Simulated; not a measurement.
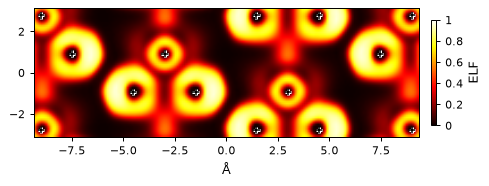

The ELF on a plane through atoms (crosses mark nuclei in the plane).

All numbers below come from an electronic-structure code, DFT r2SCAN, scalar-relativistic, plane waves, PAW.

Candidates:
A. ZrO₂, a = 3.39 Å, b = 3.39 Å, c = 5.75 Å, α = 90.00°, β = 90.00°, γ = 90.00°. Space group I4/mmm.
B. WS₂, a = 3.20 Å, b = 3.20 Å, c = 17.99 Å, α = 90.00°, β = 90.00°, γ = 120.00°. Space group R3m; not relaxed (largest force 0.8 eV/Å); computed pressure about 3 GPa in this cell.
C. ZrS, a = 4.15 Å, b = 4.15 Å, c = 4.15 Å, α = 90.00°, β = 90.00°, γ = 90.00°. Space group I4/mmm; computed pressure about 54 GPa in this cell.

> Which system is this?

Candidate B: WS₂ on the (110) plane of the conventional cell, which holds W and S. W–S (2.38 Å): the ELF peaks at about 0.85 in the valence shell of S, 0.8 Å from its nucleus, and is about 0.50 at the midpoint.

Cost: 3 timed runs behind this (r2SCAN single point; inputs of 2 to 3 atoms) needed 14 s to 2 min of wall time each, on one thread of Intel Xeon at 2.5 GHz (Skylake/Cascade Lake). The hosts were shared, and the program was a development build.
